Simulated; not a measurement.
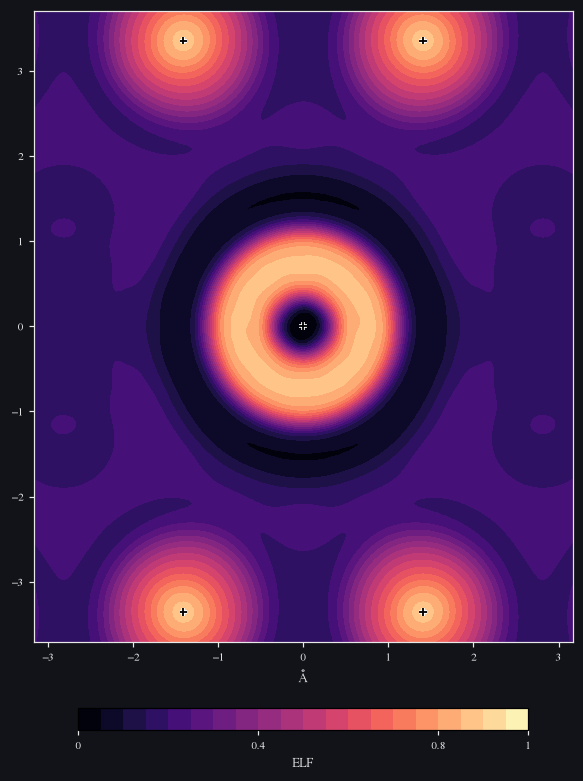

The ELF on a plane through atoms (crosses mark nuclei in the plane).

Theory: DFT PBEsol, scalar-relativistic, plane waves, PAW.

Candidates:
A. Mn$_{3}$Al, a = 5.68 Å, b = 5.68 Å, c = 5.68 Å, α = 90.00°, β = 90.00°, γ = 90.00°. Space group Fm-3m; spin-polarised.
B. MnAs, a = 5.50 Å, b = 5.50 Å, c = 5.50 Å, α = 90.00°, β = 90.00°, γ = 90.00°. Space group F-43m; spin-polarised.
C. SrAg$_{5}$, a = 5.63 Å, b = 5.63 Å, c = 4.61 Å, α = 90.00°, β = 90.00°, γ = 120.00°. Space group P6/mmm; computed without spin polarisation.

Q: Which candidate gave the map?

A: Candidate C: SrAg$_{5}$ on the (101̄) plane of the conventional cell, which holds Sr and Ag. Ag–Ag (2.81 Å): the ELF is about 0.20 at the midpoint; no localised pair shows between them. Sr–Ag (3.64 Å): the ELF is about 0.10 at the midpoint; no localised pair shows between them.

Run times: 3 timed runs behind this (inputs of 2 to 6 atoms) took 64 s to 2.7 min of wall time each, on one thread of Arm Neoverse V1 or Arm Neoverse V2. The hosts were shared, and the program was a development build.
